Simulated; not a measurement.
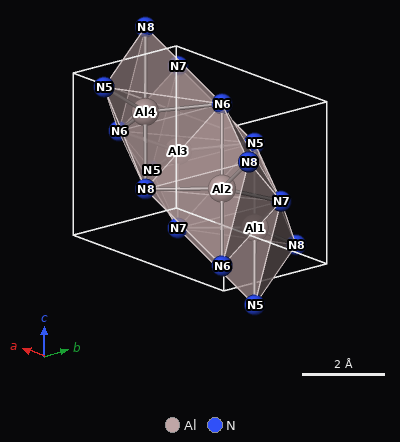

Figure 1. The input geometry of the first run (polyhedral view of the cell of the calculation, set on other vectors, seen at an oblique angle; polyhedra are completed across the faces of the cell; atoms are numbered from 1 in the order of the input).

# Mending a single-point calculation on AlN

System: AlN (Pna2₁, 8 atoms in the cell).
Method of the first run: DFT, PBE, plane waves, PAW, PAW set soft_1.

The structure derives from a Materials Project entry. Text and figures count atoms from 1; the logs count them from 0 in places.

### Input, the first run
```yaml
crystal:
  lattice:
    - [-3.3134793387, 0.0, 0.0]
    - [0.0, 0.0, -4.18759024]
    - [0.0, -5.7391145645, 0.0]
  atoms:
    - { symbol: Al, position: [0.5444246017, 0.2423139018, 0.1666666667] }
    - { symbol: Al, position: [-0.0444246017, 0.2423139018, 0.6666666667] }
    - { symbol: Al, position: [0.0444246017, 0.7423139018, 0.3333333333] }
    - { symbol: Al, position: [0.4555753983, 0.7423139018, 0.8333333333] }
    - { symbol: "N", position: [0.5428032807, 0.7648056511, 0.1666666667] }
    - { symbol: "N", position: [-0.0428032807, 0.7648056511, 0.6666666667] }
    - { symbol: "N", position: [0.0428032807, 0.2648056511, 0.3333333333] }
    - { symbol: "N", position: [0.4571967193, 0.2648056511, 0.8333333333] }
basis:
  ecutwfc: 520.0
kpoints:
  mp_grid: { grid: [8, 6, 4] }
hamiltonian:
  xc: pbe
  pseudopotentials: { kind: paw, paw: { folder: soft_1 } }
scf:
  occupations: { method: gaussian, width: 0.05 }
  conv_thr: 0.3
  max_iter: 100
output:
  forces: true
  eigenvalues: true
  stress: true
```

Launched with:
```bash
dft run input.yaml --threads 2 --pin off --max-ram 4096MiB --backend cpu --events-out ev --progress --plain --runs-dir out
```

Hardware: 2 threads of Arm Neoverse N1, 98 GiB of memory available, shared host.

### Output (the first run)
```
Error: YAML parse error: error: line 24 column 3: unknown field `conv_thr`, expected one of max_iter, algorithm, n_extra_bands, self_checks, convergence, lower_state_search, omitted_lower_state_checks, lower_solution_reach, mixing, occupations, eigensolver, initial_density, exx
  --> <input>:24:3
   |
22 | scf:
23 |   occupations: { method: gaussian, width: 0.05 }
24 |   conv_thr: 0.3
   |   ^ unknown field `conv_thr`, expected one of max_iter, algorithm, n_extra_bands, self_checks, convergence, lower_state_search, omitted_lower_state_checks, lower_solution_reach, mixing, occupations, eigensolver, initial_density, exx
25 |   max_iter: 100
26 | output:
   |
```

Q: Diagnose this run and give a change of the input that cures it.

A: This input holds a deliberate fault: a keyword of another program (`scf.conv_thr`). The program refused the input: “YAML parse error: error: line 24 column 3: unknown field `conv_thr`, expected one of max_iter, algorithm, n_extra_bands, self_checks, convergence, lower_state_search, omitted_lower_state_checks, lower_solution_reach, mixing, occupations, eigensolver, initial_density, exx --> <input>:24:3 | 22 | scf: 23 | occupations: …”

A run of the same system that converges differs from this input as follows (lines with − go, lines with + come):
```diff
-  conv_thr: 0.3
-  max_iter: 100
```

### Output, shortened to warnings, some set-up lines, iterations and results (the second run)
```
Basis set: ecut = 520 eV, 2115 PW (Γ), exchange–correlation on 50×64×90 points (8 copies of the dense FFT grid, shifted against one another)
Symmetry: 4 space group operations
k-points: 60 of 192 (time reversal used)
Initial density: superposition of atomic densities (chi_scale 0.1, normalization cell, long waves kept (reshape's long-wave potential 0.00 eV rms))
[...]
SCF iter   1: F=—  HF=-3701.349670 eV  |F-HF|=—  |Δ(HF+E_count)|=         —  Δρ=1.35e-1  dr2=1.80e1  ethr=3.10e-3  ⟨swp⟩=7.2  Hψ=7554  notcnv=0
SCF iter   2: F=—  HF=-3696.098264 eV  |F-HF|=—  |Δ(HF+E_count)|=    5.25e0  Δρ=3.49e-2  dr2=7.42e-1  ethr=3.10e-3  ⟨swp⟩=3.0  Hψ=3381  notcnv=0  defer=220
SCF iter   3: F=—  HF=-3695.921780 eV  |F-HF|=—  |Δ(HF+E_count)|=   1.76e-1  Δρ=1.35e-2  dr2=8.63e-2  ethr=2.32e-3  ⟨swp⟩=1.2  Hψ=1602  notcnv=0  defer=218
SCF iter   4: F=—  HF=-3695.909451 eV  |F-HF|=—  |Δ(HF+E_count)|=   1.23e-2  Δρ=6.02e-4  dr2=1.40e-4  ethr=2.70e-4  ⟨swp⟩=2.6  Hψ=1892  notcnv=0  defer=218
SCF iter   5: F=—  HF=-3695.909517 eV  |F-HF|=—  |Δ(HF+E_count)|=   6.64e-5  Δρ=7.90e-5  dr2=2.04e-6  ethr=4.36e-7  ⟨swp⟩=2.0  Hψ=2165  notcnv=0  defer=158
SCF iter   6: F=—  HF=-3695.909103 eV  |F-HF|=—  |Δ(HF+E_count)|=   4.14e-4  Δρ=1.03e-5  dr2=4.82e-8  ethr=3.13e-10  ⟨swp⟩=12.4  Hψ=7905  notcnv=0
SCF iter   7: F=-3695.909103 eV  HF=-3695.909103 eV  |F-HF|=3.91e-10  |Δ(HF+E_count)|=   1.63e-9  Δρ=1.89e-6  dr2=1.46e-9  ethr=1.51e-10  ⟨swp⟩=2.0  Hψ=4513  notcnv=0
SCF 1 converged in 7 iterations: F = -3695.909103 eV  dr2 = 1.46e-9
SCF converged after 7 iterations
Free energy (F): -3695.909103 eV
Harris-Foulkes:  -3695.909103 eV  (|F-HF|=3.91e-10)
Internal energy: -3695.909103 eV  (E = F + TS)
E sigma→0 (E₀):  -3695.909103 eV
Fermi energy:    10.511813 eV
--- Per-component energies (eV) ---
  E_band       = 81.305557
  E_kinetic    = 629.141530
  E_local      = -810.539418  (includes V_loc(G=0)·N_el)
  E_nonlocal   = 175.603002
  E_hartree    = 306.021139
  E_xc         = -397.212310
  E_vxc        = -429.593646  (∫ρ·V_xc dr)
  E_paw        = -2390.342232  (= ΣΔE_a)
  E_vpaw       = -95.348498  (= ΣTr[D̂ρ^β])
  E_aug_tail   = -0.000091  (compensation charges beyond the density's cutoff)
  E_ewald      = -1208.580722
  E_smearing   = -0.000000  (= −TS)
  E_closure    = -0.000000  (closes the sum)
  Σ components = -3695.909103   (vs F -3695.909103, Δ=0.00e0)
--- Forces (eV/Å), atoms counted from 1 ---
  atom   1  Al     0.45133747     0.17353062    -0.17846048
  atom   2  Al    -0.45133747     0.17353062    -0.17846048
  atom   3  Al     0.45133747    -0.17353062    -0.17846048
  atom   4  Al    -0.45133747    -0.17353062    -0.17846048
  atom   5  N      0.24178911     0.21383976     0.17845894
  atom   6  N     -0.24178911     0.21383976     0.17845894
  atom   7  N      0.24178911    -0.21383976     0.17845894
  atom   8  N     -0.24178911    -0.21383976     0.17845894
  max |Σ_I F_I| component: 6.15e-6 eV/Å
--- Stress (GPa, compression-positive) ---
       -1.883991       0.000000      -0.000000
        0.000000      -1.011037       0.000000
       -0.000000       0.000000       1.836407
  P = ⅓ Tr σ = -0.3529 GPa (-3.529 kbar)
```

### The two runs side by side

| quantity | the first run | the second run |
| --- | --- | --- |
| outcome | refused | converged |
| free energy per atom (eV) | – | −461.9886 |
| gap on the mesh (eV) | – | 3.22 |
| pressure (GPa) | – | −0.35 |
| volume per atom (Å³) | – | 9.95 |
| largest force (eV/Å) | – | 0.515 |
| SCF iterations | – | 7 |
| irreducible k-points | – | 60 |
| plane waves at Γ | – | 2115 |
